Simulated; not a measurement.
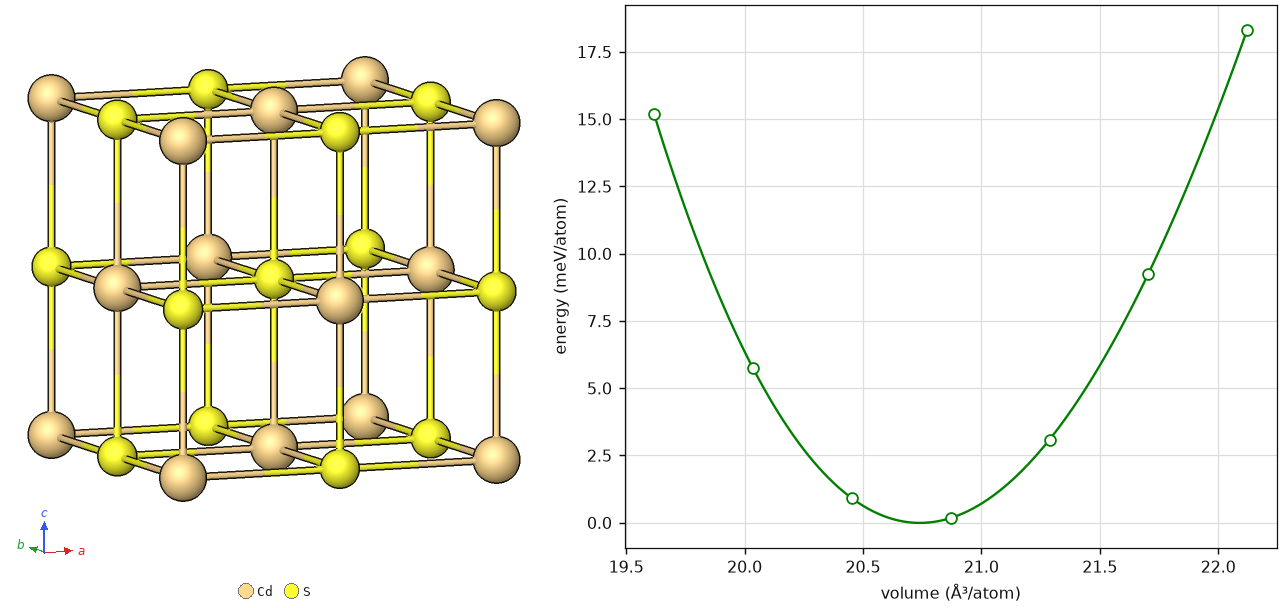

Plotted: energy against volume for CdS, space group Fm-3m (No. 225). The conventional cell is drawn beside the plot.

Structure:
```yaml
crystal:
  lattice:
    - [0.00000, 2.75324, 2.75324]
    - [2.75324, 0.00000, 2.75324]
    - [2.75324, 2.75324, 0.00000]
  atoms:
    - { symbol: Cd, position: [0.00000, 0.00000, 0.00000] }
    - { symbol: S, position: [0.50000, 0.50000, 0.50000] }
```

Calculation: plane-wave DFT, no spin polarisation; energies at scaled volumes of the given cell, shape and fractions fixed, counted from the fit's minimum, third-order Birch-Murnaghan fit. Level: PBE.

- k mesh: 8×8×8
- occupations: Fermi–Dirac
- smearing width: 0.05 eV
- potentials: built-in PAW
- wave cutoff: 420 eV
- density cutoff: 1680 eV

From this curve and the settings, what does the calculation give for the pressure at the same points?

The pressure falls from 4.57 GPa at volume 19.62 Å³/atom to −3.99 GPa at 22.12 Å³/atom, and changes sign near 20.75 Å³/atom.

| volume (Å³/atom) | pressure (GPa) |
| --- | --- |
| 19.62 | 4.57 |
| 20.04 | 2.70 |
| 20.45 | 1.04 |
| 20.87 | −0.44 |
| 21.29 | −1.77 |
| 21.71 | −2.94 |
| 22.12 | −3.99 |

A run of the PBE equation of state behind this (2 atoms in its input) took 8.7 s (wall time) on one thread of Intel Xeon at 2.3 GHz. The host was shared, and the program was a development build.
